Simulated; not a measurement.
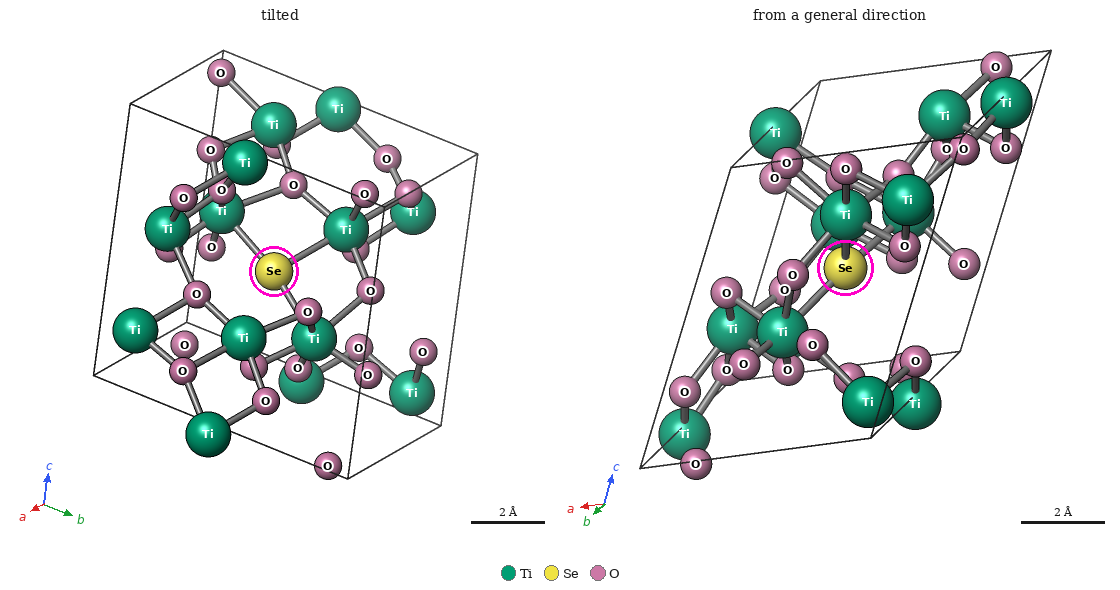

A ball-and-stick rendering, viewed slightly off an axis and from a general direction. The supercell is drawn as a box. The host is TiO$_{2}$, in a cell of 30 sites, and the cell is neutral. A ring marks the defect's site.

**What defect is present?**

Selenium on an oxygen site (a substitutional impurity). It is bonded to three Ti in a distorted T-shaped arrangement at about 2.3 to 2.4 Å. Some metal-metal contacts may not be counted.

The atoms were relaxed in the host's cell with the program, DFT PBE, scalar-relativistic, plane waves, PAW.

Run time: the PBE relaxation behind this (30 atoms in its input) took 54 s of wall time on 8 threads of Arm Neoverse V2, with a peak memory of 1.3 GiB. The machine was shared with other jobs. The program was a development build.
